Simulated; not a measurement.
System: rocksalt CsH, space group Fm-3m, 2 atoms in the primitive cell, relaxed with r2SCAN; cubic a = 6.378 Å. Starting point: HSE06, built-in PAW set, no spin polarisation, no spin-orbit coupling, 6×6×6 k mesh, 420 eV cutoff, fixed occupations. Many-body step: G0W0 with empty bands 480, screening cutoff 220 eV and frequency treatment contour deformation.

In HSE06 the smallest gap over these k points is 3.26 eV, with direct gaps of 3.26 eV at L, 5.41 eV at X and 8.12 eV at Γ.

**What does G0W0 give?**

Over the k points that were corrected, the smallest gap goes from 3.26 eV in HSE06 (direct at L) to 4.86 eV in G0W0 (direct at L), a change of +1.60 eV (+49 %). Counted from the valence top, the lowest empty level moves by +1.60 eV at L, +1.64 eV at X and +1.80 eV at Γ; over the 10 points that were corrected the shifts run from +1.60 to +1.80 eV: a spread of 0.20 eV on a mean of 1.64 eV, so one scissor shift describes this level well. Down to 1.8 eV under the top, the filled levels keep their spacing within a few percent.

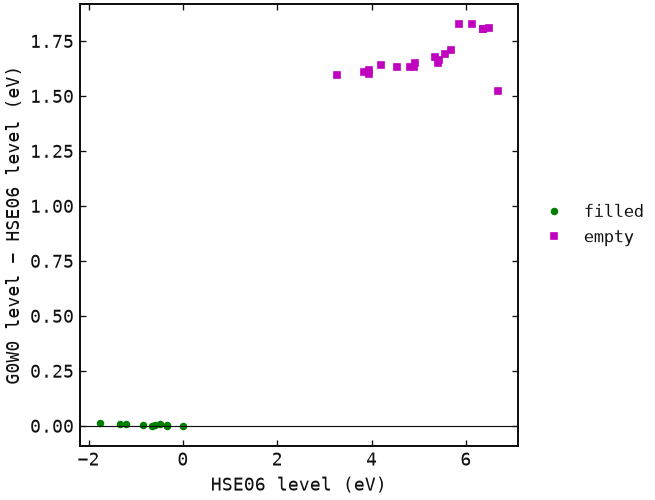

Change of each level from HSE06 to G0W0 against its HSE06 energy, both sets counted from their own valence top.

| k point | HSE06 direct gap (eV) | G0W0 direct gap (eV) |
| --- | --- | --- |
| L | 3.26 | 4.86 |
| X | 5.41 | 7.05 |
| Γ | 8.12 | 9.91 |

Spin-orbit coupling is left out, which matters for Cs. The PAW data sets were made with another functional. Bands, cutoffs and mesh are finite, so these values aren't at the basis limit.

The run behind this (2 atoms in its input) took 86 s of wall time on one NVIDIA H100 GPU, with 2 threads of AMD EPYC 7R13 (Zen 3). The host was shared, and the program was a development build.
